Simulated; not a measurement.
```yaml
crystal:
  lattice:
    - [3.00782, 0.00000, 0.00000]
    - [0.00000, 3.00782, 0.00000]
    - [0.00000, 0.00000, 27.76111]
  atoms:
    - { symbol: Mg, position: [0.50000, 0.50000, 0.27016] }
    - { symbol: O, position: [0.00000, 0.00000, 0.27016] }
    - { symbol: Mg, position: [0.00000, 0.00000, 0.34677] }
    - { symbol: O, position: [0.50000, 0.50000, 0.34677] }
    - { symbol: Mg, position: [0.50000, 0.50000, 0.42339] }
    - { symbol: O, position: [0.00000, 0.00000, 0.42339] }
    - { symbol: Mg, position: [0.00000, 0.00000, 0.50000] }
    - { symbol: O, position: [0.50000, 0.50000, 0.50000] }
    - { symbol: Mg, position: [0.50000, 0.50000, 0.57661] }
    - { symbol: O, position: [0.00000, 0.00000, 0.57661] }
    - { symbol: Mg, position: [0.00000, 0.00000, 0.65323] }
    - { symbol: O, position: [0.50000, 0.50000, 0.65323] }
    - { symbol: Mg, position: [0.50000, 0.50000, 0.72984] }
    - { symbol: O, position: [0.00000, 0.00000, 0.72984] }
```

Not relaxed (largest force 0.4 eV/Å).

Theory: DFT PBE, scalar-relativistic, plane waves, PAW.

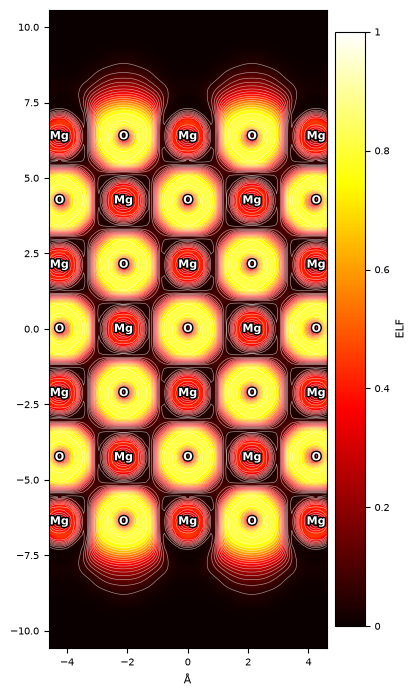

MgO (slab). ELF on the (110) plane of the calculation cell, a cut from vacuum to vacuum.

In a PAW calculation such maps are meaningful between the atoms, not at the nuclei.

What do the fields say about this system?

- The plane passes through Mg and O nuclei.
- Mg–O (2.13 Å): the ELF peaks at about 0.85 in the valence shell of O, 0.7 Å from its nucleus, and is about 0.35 at the midpoint (an ionic contact with no shared pair).

Does the calculation make it a metal, or give it a gap?

It is gapped, with a Kohn–Sham gap of 3.3 eV at the computed k-points, an upper bound to the gap of this method.

A run of the PBE single point behind this (14 atoms in its input) needed 50 s (wall time) on one thread of Arm Neoverse V1, with a peak memory of 0.51 GiB. Command: `dft run input.yaml --threads 1 --pin off --max-ram 2560MiB --backend cpu --events-out ev --progress --plain --runs-dir out`. The host was shared, so the time is rough. The program was a development build.
